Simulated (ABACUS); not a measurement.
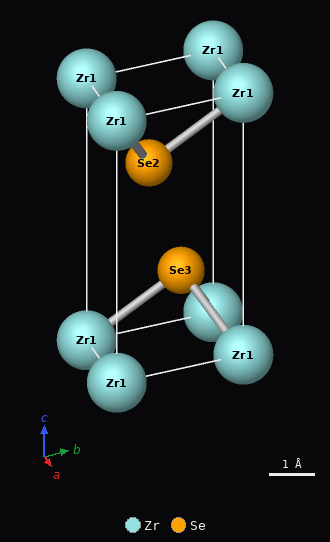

Fig. 1: The input geometry (ball-and-stick view of the cell of the calculation, seen slightly off an axis; atoms are numbered from 1 in the order of the input). Near neighbours in the crystal (not all of them lie inside the picture): Zr has 6 Se at 2.65 Å; Se has 3 Zr at 2.65 Å.

**ZrSe2: single-point calculation at one volume of an equation of state (part 1 of 2)**

ZrSe2 (P-3m1, 3 atoms in the cell), computed with Kohn-Sham DFT of a periodic cell, PBE, PseudoDojo NC SR 0.4.1 PBE standard, no spin polarisation (ABACUS 3.10.1).

The structure derives from an entry of the Crystallography Open Database. It belongs to a series of runs on one base structure; here: volume scaled by 0.96.

### Input
```
INPUT_PARAMETERS
suffix              ZrSe2
calculation         scf
basis_type          pw
pseudo_dir          ./
symmetry            1
dft_functional      pbe
ecutwfc             87
pseudo_rcut         10
nspin               1
nbands              27
ks_solver           dav
smearing_method     fd
smearing_sigma      0.00367493
scf_thr             1e-08
scf_nmax            100
mixing_type         broyden
mixing_beta         0.7
cal_force           1
cal_stress          1
kpar                4
```

### File STRU
```
ATOMIC_SPECIES
Zr 91.2240 Zr.upf
Se 78.9710 Se.upf

LATTICE_CONSTANT
1.8897261246

LATTICE_VECTORS
3.7466693833 0.0000000000 0.0000000000
-1.8733346917 3.2447108656 0.0000000000
0.0000000000 0.0000000000 6.1083140657

ATOMIC_POSITIONS
Direct

Zr
0.0
1
0.0000000000 0.0000000000 0.0000000000 1 1 1

Se
0.0
2
0.6666666667 0.3333333333 0.7500000000 1 1 1
0.3333333333 0.6666666667 0.2500000000 1 1 1
```

### File KPT
```
K_POINTS
0
Gamma
8 8 5 0 0 0
```

Launched with:
```bash
OMP_NUM_THREADS=1 mpirun -np 4 abacus > log
```

### The program's output
```
ABACUS v3.10.1

               Atomic-orbital Based Ab-initio Computation at UStc

 ------------------------------------------------------------------------------------

 READING GENERAL INFORMATION
                           global_out_dir = OUT.ZrSe2/
                           global_in_card = INPUT
                               pseudo_dir = ./
                              orbital_dir =
                                    DSIZE = 4
                                    GSIZE = 1

 READING UNITCELL INFORMATION
                                    ntype = 2
                  lattice constant (Bohr) = 1.88973
              lattice constant (Angstrom) = 1

 READING ATOM TYPE 1
                               atom label = Zr
                      L=0, number of zeta = 1
                      L=1, number of zeta = 1
                      L=2, number of zeta = 1
             number of atom for this type = 1

 READING ATOM TYPE 2
                               atom label = Se
                      L=0, number of zeta = 1
                      L=1, number of zeta = 1
                      L=2, number of zeta = 1
             number of atom for this type = 2

                        TOTAL ATOM NUMBER = 3
DIRECT COORDINATES
    atom                   x                   y                   z     mag                  vx                  vy                  vz
taud_Zr1            0.0000000000        0.0000000000        0.0000000000  0.0000        0.0000000000        0.0000000000        0.0000000000
taud_Se1            0.6666666667        0.3333333333        0.7500000000  0.0000        0.0000000000        0.0000000000        0.0000000000
taud_Se2            0.3333333333        0.6666666667        0.2500000000  0.0000        0.0000000000        0.0000000000        0.0000000000

                          Volume (Bohr^3) = 501.117
                             Volume (A^3) = 74.2578

 Lattice vectors: (Cartesian coordinate: in unit of a_0)
             +3.74667                  +0                  +0
             -1.87333            +3.24471                  +0
                   +0                  +0            +6.10831
 Reciprocal vectors: (Cartesian coordinate: in unit of 2 pi/a_0)
            +0.266904           +0.154097                  -0
                   -0           +0.308194                  -0
                   +0                  -0           +0.163711
 The esolver type has been set to : ksdft_pw

                PAO radial cut off (Bohr) = 10

 Read in pseudopotential file is Zr.upf
                     pseudopotential type = NC
          exchange-correlation functional = PBE
                 nonlocal core correction = 1
                        valence electrons = 12
                                     lmax = 2
                           number of zeta = 4
                     number of projectors = 6
                           L of projector = 0
                           L of projector = 0
                           L of projector = 1
                           L of projector = 1
                           L of projector = 2
                           L of projector = 2
                PAO radial cut off (Bohr) = 10

 Read in pseudopotential file is Se.upf
                     pseudopotential type = NC
          exchange-correlation functional = PBE
                 nonlocal core correction = 1
                        valence electrons = 16
                                     lmax = 2
                           number of zeta = 3
                     number of projectors = 6
                           L of projector = 0
                           L of projector = 0
                           L of projector = 1
                           L of projector = 1
                           L of projector = 2
                           L of projector = 2
     initial pseudo atomic orbital number = 28

 SETUP THE ELECTRONS NUMBER
            electron number of element Zr = 12
      total electron number of element Zr = 12
            electron number of element Se = 16
      total electron number of element Se = 32
            AUTOSET number of electrons:  = 44
                           occupied bands = 22
                                   NBANDS = 27
                                   NLOCAL = 27

%%%%%%%%%%%%%%%%%%%%%%%%%%%%%%%%%%%%%%%%%%%%%%%%%%%%%%%%%%%%%%%%%%%%%%%%%%%%%%%%%%%%%%%%%%%%%%%%%%%%%%%%%%
 Warning: the number of valence electrons in pseudopotential > 4 for Zr: [Kr] 4d2 5s2
 Warning: the number of valence electrons in pseudopotential > 6 for Se: [Ar] 3d10 4s2 4p4
 Pseudopotentials with additional electrons can yield (more) accurate outcomes, but may be less efficient.
 If you're confident that your chosen pseudopotential is appropriate, you can safely ignore this warning.
%%%%%%%%%%%%%%%%%%%%%%%%%%%%%%%%%%%%%%%%%%%%%%%%%%%%%%%%%%%%%%%%%%%%%%%%%%%%%%%%%%%%%%%%%%%%%%%%%%%%%%%%%%

 SETUP THE PLANE WAVE BASIS
 energy cutoff for charge/potential (unit:Ry) = 348
            fft grid for charge/potential = [ 45, 45, 72 ]
                        fft grid division = [ 1, 1, 1 ]
        big fft grid for charge/potential = [ 45, 45, 72 ]
                                     nbxx = 145800
                                     nrxx = 145800

 SETUP PLANE WAVES FOR CHARGE/POTENTIAL
                    number of plane waves = 54813
                         number of sticks = 1201

 PARALLEL PW FOR CHARGE/POTENTIAL
     PROC   COLUMNS(POT)             PW
        1           1201          54813
 --------------- sum -------------------
        1           1201          54813
                            number of |g| = 2500
                                  max |g| = 31.4663
                                  min |g| = 0

----------- Double Check Mixing Parameters Begin ------------
mixing_type: broyden
mixing_beta: 0.7
mixing_gg0: 1
mixing_gg0_min: 0.1
mixing_ndim: 8
----------- Double Check Mixing Parameters End ------------

 LATTICE VECTORS: (CARTESIAN COORDINATE: IN UNIT OF A0)
             +3.74667                  +0                  +0
             -1.87333            +3.24471                  +0
                   +0                  +0            +6.10831
                       right hand lattice = 1
                                   NORM_A = 3.74667
                                   NORM_B = 3.74667
                                   NORM_C = 6.10831
                           ALPHA (DEGREE) = 90
                           BETA  (DEGREE) = 90
                           GAMMA (DEGREE) = 120

 The lattice vectors have been changed (STRU_SIMPLE.cif)

(for optimal symmetric configuration:)
                             BRAVAIS TYPE = 4
                     BRAVAIS LATTICE NAME = 04. Hexagonal cell
                                    ibrav = 4
                                    IBRAV = 4
                                  BRAVAIS = HEXAGONAL CELL
                       LATTICE CONSTANT A = 3.74667
                                C/A RATIO = 1.63033
Original cell was already a primitive cell.
                        ROTATION MATRICES = 24
              PURE POINT GROUP OPERATIONS = 12
                   SPACE GROUP OPERATIONS = 12
                                       C2 = 3
                                       C3 = 2
                                       C4 = 0
                                       C6 = 0
                                       S1 = 3
                                       S3 = 0
                                       S4 = 0
                                       S6 = 2
                              POINT GROUP = D_3d
                                       C2 = 3
                                       C3 = 2
                                       C4 = 0
                                       C6 = 0
                                       S1 = 3
                                       S3 = 0
                                       S4 = 0
                                       S6 = 2
               POINT GROUP IN SPACE GROUP = D_3d

 SETUP K-POINTS
                                    nspin = 1
                   Input type of k points = Monkhorst-Pack(Gamma)
                                   nkstot = 320
                       right hand lattice = 1
(for reciprocal lattice: )
                             BRAVAIS TYPE = 4
                     BRAVAIS LATTICE NAME = 04. Hexagonal cell
                                    ibrav = 4
                       right hand lattice = 1
(for k-lattice: )
                             BRAVAIS TYPE = 4
                     BRAVAIS LATTICE NAME = 04. Hexagonal cell
                                    ibrav = 4
                       right hand lattice = 1
                        ROTATION MATRICES = 24
                               nkstot_ibz = 40
K-POINTS REDUCTION ACCORDING TO SYMMETRY
     IBZ    DIRECT_X    DIRECT_Y    DIRECT_Z  WEIGHT  ibz2bz
       1  0.00000000  0.00000000  0.00000000  0.0031       0
       2 -0.12500000  0.12500000  0.00000000  0.0187       1
       3 -0.25000000  0.25000000  0.00000000  0.0187       2
       4 -0.37500000  0.37500000  0.00000000  0.0187       3
       5  0.50000000  0.50000000  0.00000000  0.0094       4
       6 -0.12500000  0.25000000  0.00000000  0.0187       9
       7 -0.25000000  0.37500000  0.00000000  0.0375      10
       8  0.50000000  0.37500000  0.00000000  0.0375      11
       9  0.50000000  0.25000000  0.00000000  0.0187      18
      10  0.37500000  0.37500000  0.00000000  0.0187      19
      11  0.00000000  0.00000000  0.20000000  0.0063      64
      12 -0.12500000  0.12500000  0.20000000  0.0187      65
      13 -0.25000000  0.25000000  0.20000000  0.0187      66
      14 -0.37500000  0.37500000  0.20000000  0.0187      67
      15  0.50000000  0.50000000  0.20000000  0.0187      68
      16  0.37500000 -0.37500000  0.20000000  0.0187      69
      17  0.25000000 -0.25000000  0.20000000  0.0187      70
      18  0.12500000 -0.12500000  0.20000000  0.0187      71
      19 -0.12500000  0.25000000  0.20000000  0.0375      73
      20 -0.25000000  0.37500000  0.20000000  0.0375      74
      21  0.50000000  0.37500000  0.20000000  0.0375      75
      22  0.37500000  0.50000000  0.20000000  0.0375      76
      23  0.37500000 -0.25000000  0.20000000  0.0375      77
      24  0.50000000  0.25000000  0.20000000  0.0375      82
      25  0.37500000  0.37500000  0.20000000  0.0375      83
      26  0.00000000  0.00000000  0.40000000  0.0063     128
      27 -0.12500000  0.12500000  0.40000000  0.0187     129
      28 -0.25000000  0.25000000  0.40000000  0.0187     130
      29 -0.37500000  0.37500000  0.40000000  0.0187     131
      30  0.50000000  0.50000000  0.40000000  0.0187     132
[... 10 further k points ...]

                               nkstot now = 40
[... K-POINTS DIRECT COORDINATES: 40 rows ...]

           k-point number in this process = 10
       minimum distributed K point number = 10
[... stars of the k points ...]

[... K-POINTS CARTESIAN COORDINATES: 10 rows ...]

[... K-POINTS DIRECT COORDINATES: 10 rows ...]

 SETUP PLANE WAVES FOR WAVE FUNCTIONS
     energy cutoff for wavefunc (unit:Ry) = 87
              fft grid for wave functions = [ 45, 45, 72 ]
                    number of plane waves = 9025
                         number of sticks = 361

 PARALLEL PW FOR WAVE FUNCTIONS
     PROC   COLUMNS(POT)             PW
        1            361           9025
 --------------- sum -------------------
        1            361           9025

 SETUP NONLOCAL PSEUDOPOTENTIALS IN PLANE WAVE BASIS
 Zr non-local projectors:
 projector 1 L=0
 projector 2 L=0
 projector 3 L=1
 projector 4 L=1
 projector 5 L=2
 projector 6 L=2
 Se non-local projectors:
 projector 1 L=0
 projector 2 L=0
 projector 3 L=1
 projector 4 L=1
 projector 5 L=2
 projector 6 L=2
      TOTAL NUMBER OF NONLOCAL PROJECTORS = 54

 Init Non-Local PseudoPotential table :
 Init Non-Local-Pseudopotential done.

                                     npwx = 6898

 Make real space PAO into reciprocal space.
       max mesh points in Pseudopotential = 1001
     dq(describe PAO in reciprocal space) = 0.01
                                    max q = 1124

 number of pseudo atomic orbitals for Zr is 4
WARNING: norm of atomic wavefunction # 3 of atomic type Zr is 0.999918, renormalized
WARNING: norm of atomic wavefunction # 4 of atomic type Zr is 0.999492, renormalized

 number of pseudo atomic orbitals for Se is 3
WARNING: norm of atomic wavefunction # 3 of atomic type Se is 0.999991, renormalized

 -------------------------------------------
 SELF-CONSISTENT
 -------------------------------------------
                                 init_chg = atomic

 PW ALGORITHM --------------- ION=   1  ELEC=   1--------------------------------

 Notice: Threshold on eigenvalues was too large.
 hsover_error=0.44 > DRHO=0.108117
 Origin diag ethr = 0.01
 New diag ethr = 0.000245719

 Density error is 0.108562378487
                          Error Threshold = 0.000245719472507
----------------------------------------------------------
     Energy           Rydberg                 eV
```
